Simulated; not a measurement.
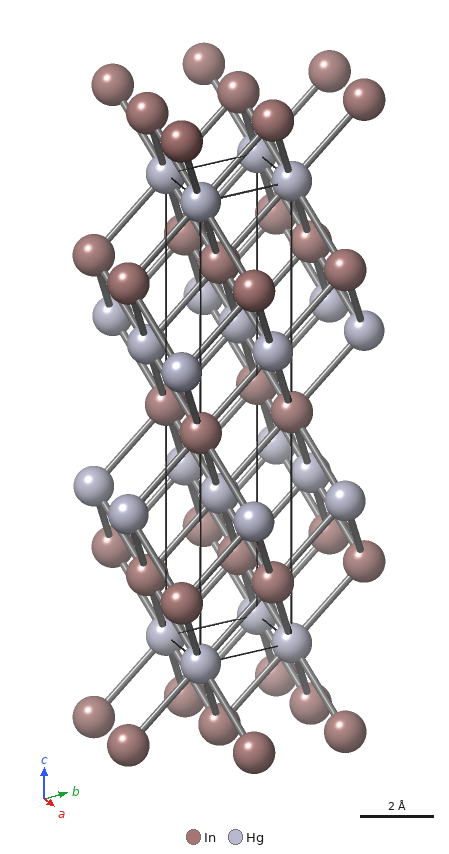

Shown here is a ball-and-stick view of the crystal, taken slightly off an axis. The edges of the conventional unit cell are marked. Bonded neighbours in the next cells are drawn too.

Cell constants: a = 3.60 Å, b = 3.60 Å, c = 13.15 Å, α = 90.00°, β = 90.00°, γ = 120.00°.

Bonds shown: Hg–In up to 3.34 Å (cut-off distances).

The composition is InHg.

> Which Bravais lattice does it have?

Rhombohedral (trigonal R) lattice; the crystal system is trigonal.

> Space group?

R-3m (No. 166), with In on 3b and Hg on 3a.

> What is In bonded to?

Each In has six Hg at about 3.0 Å.

> Describe the environment of the Hg atoms.

Each Hg has six In at about 3.0 Å.

> Does the bonding give isolated units, chains, sheets or a framework?

The bonds build a three-dimensional framework.

The structure was taken from a structure listed in the Materials Project. The cell was then strained or its atoms displaced on purpose. It went into a calculation with the program.

Time and hardware: the run behind this (2 atoms in its input) needed 12 s on one thread (processor not recorded). The program was a development build.
